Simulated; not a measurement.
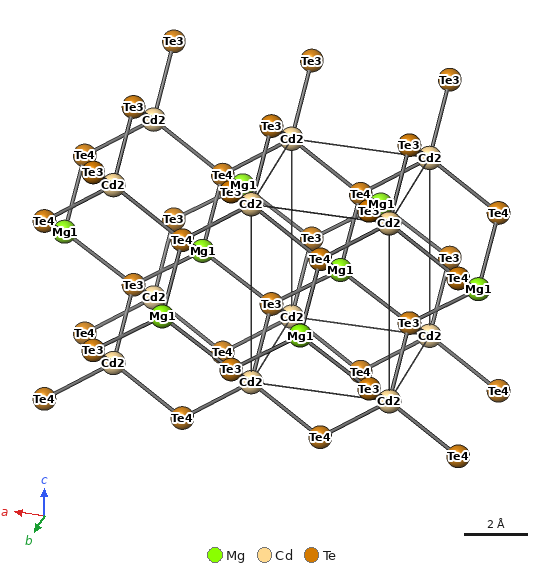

Starting structure of crystalline MgCdTe2 (built on the database structure type). A ball-and-stick model of the cell of the calculation, repeated 2 × 1 × 1 with one cell outlined, seen from a free direction.

All numbers below come from an electronic-structure code, DFT, PBEsol, plane waves, PAW.

Input
```yaml
crystal:
  lattice:
    - [4.6136162, 0.0, 0.0]
    - [0.0, 4.6136162, 0.0]
    - [0.0, 0.0, 6.49046643]
  atoms:
    - { symbol: Mg, position: [0.5, 0.5, 0.5] }
    - { symbol: Cd, position: [0.0, 0.0, 0.0] }
    - { symbol: Te, position: [0.0, 0.5, 0.25544965] }
    - { symbol: Te, position: [0.5, 0.0, 0.74455035] }
kpoints:
  mp_grid: { grid: [4, 4, 4] }
hamiltonian:
  xc: pbesol
scf:
  occupations: { method: fermi_dirac, width: 0.03 }
relax:
  f_tol: 0.01
  cell: {}
  max_steps: 120
```

Launched with:
```bash
dft run input.yaml --threads 2 --pin off --max-ram 20275MiB --backend cpu --events-out ev --progress --plain --runs-dir out
```

> What does the optimiser find from here?

The energy falls by 2.4 meV per atom in 3 accepted moves (4 points after the start). The largest force component goes from 0.092 to 0.0011 eV/Å. Pressure: −0.82 GPa at the start and 0.00 GPa at the end. The SCF was repeated once at an unchanged geometry on a basis and grid sized afresh for the cell, which shifted the energy by 0.1 meV per atom at most. The largest moves relative to the cell, 0.010 Å, are those of Te3 and Te4. Te3 goes along −c. Mg and Cd stay in place. Cell: a = b 4.614 → 4.595 Å (−0.4 %), c 6.490 → 6.402 Å (−1.4 %). Volume −2.2 %. Near-neighbour distances that change, for instance: Cd2–Te3 2.841 → 2.814 Å, Mg1–Te3 2.800 → 2.786 Å. The space group stays P-4m2 (No. 115).

After the run, drawn alike:

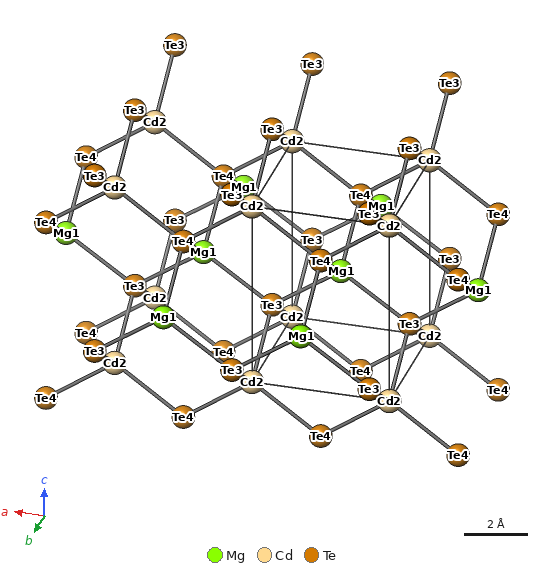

Run time: the PBEsol relaxation behind this (4 atoms in its input) took 10 s of wall time on 2 threads of AMD EPYC 7R13 (Zen 3), with a peak memory of 0.44 GiB. The host was shared with other jobs. The program was a development build.
